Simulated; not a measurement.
Consider SiO₂.

Input

```
crystal:
  lattice:
    - [5.0596778151, 0.0, 0.0]
    - [-2.5298389075, 4.3818095228, 0.0]
    - [0.0, 0.0, 5.5410855823]
  atoms:
    - { symbol: Si, position: [0.0045137964, 0.504388858, 0.3333333333] }
    - { symbol: Si, position: [0.4995544122, 0.495311027, 0.6666666667] }
    - { symbol: Si, position: [0.4954359654, 0.0002704112, 0.0] }
    - { symbol: O, position: [0.5695990727, 0.7785546228, 0.8405608689] }
    - { symbol: O, position: [0.8050980852, 0.5826662435, 0.5159308471] }
    - { symbol: O, position: [0.7927359413, 0.2223041585, 0.1579633551] }
    - { symbol: O, position: [0.4026011656, 0.1950556693, 0.8261057978] }
    - { symbol: O, position: [0.2215991317, 0.4156683364, 0.4840691529] }
    - { symbol: O, position: [0.2092369877, 0.8058031121, 0.1753699782] }
basis:
  ecutwfc: 500
kpoints:
  mp_grid: { grid: [6, 6, 4] }
hamiltonian:
  xc: r2scan
scf:
  occupations: { method: gaussian, width: 0.05 }
output:
  forces: true
  stress: true
  eigenvalues: true
  write_density: true
  write_potential: true
  elf: true
  volumetric_format: npy
```

Command:

```sh
dft run input.yaml --threads 2 --pin off --max-ram 5120MiB --backend cpu --events-out ev --progress --plain --runs-dir out
```

Below, planes, directions and counts refer to the standardised cell (a = 8.76 Å, b = 5.06 Å, c = 5.54 Å, α = 90.00°, β = 90.00°, γ = 90.00°).

Space group P1; a cell that goes back to a database of computed crystals (as listed there, or changed since), not necessarily the ambient phase.

Method: DFT r2SCAN, scalar-relativistic, plane waves, PAW.

### What can the converged valence pseudo-density and electron localisation function tell about the bonding?

Si–O (1.61 Å): the density is about 1.3 e/Å³ at the midpoint; the ELF peaks at about 0.85 between the atoms, as expected for a short, strongly polar bond.

### Metal or insulator at this level of theory?

It is gapped, with a Kohn–Sham gap of 6.3 eV at the computed k-points, an upper bound to the gap of this method.

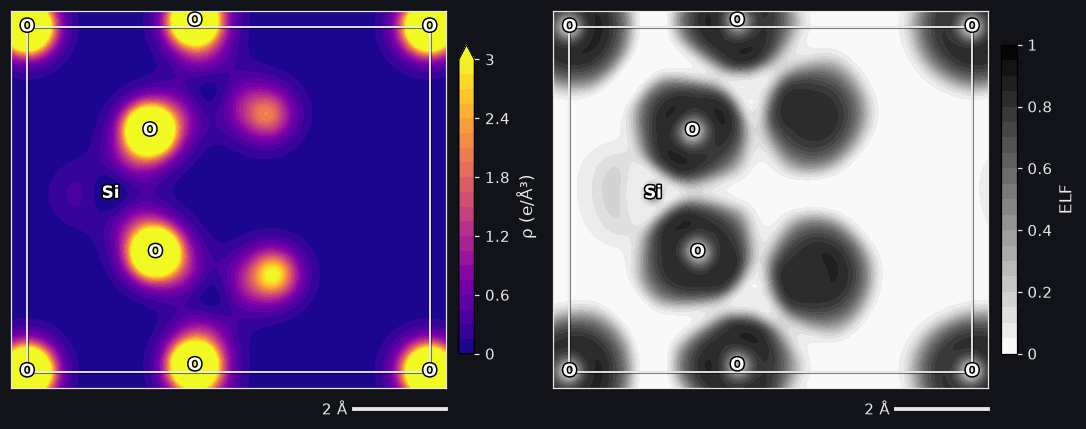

Computed valence pseudo-density and electron localisation function on the (011) plane of the standardised cell, in this order. Atoms just off the plane (Si, 0.3 Å away and O, 0.5 Å away) can leave unmarked features too.

In a PAW calculation such maps are meaningful between the atoms, not at the nuclei.

Time and hardware: the r2SCAN single point behind this (9 atoms in its input) took 17 s of wall time on 2 threads of Intel Xeon 6975P-C (Granite Rapids), with a peak memory of 0.78 GiB. The host was shared with other jobs. The program was a development build.
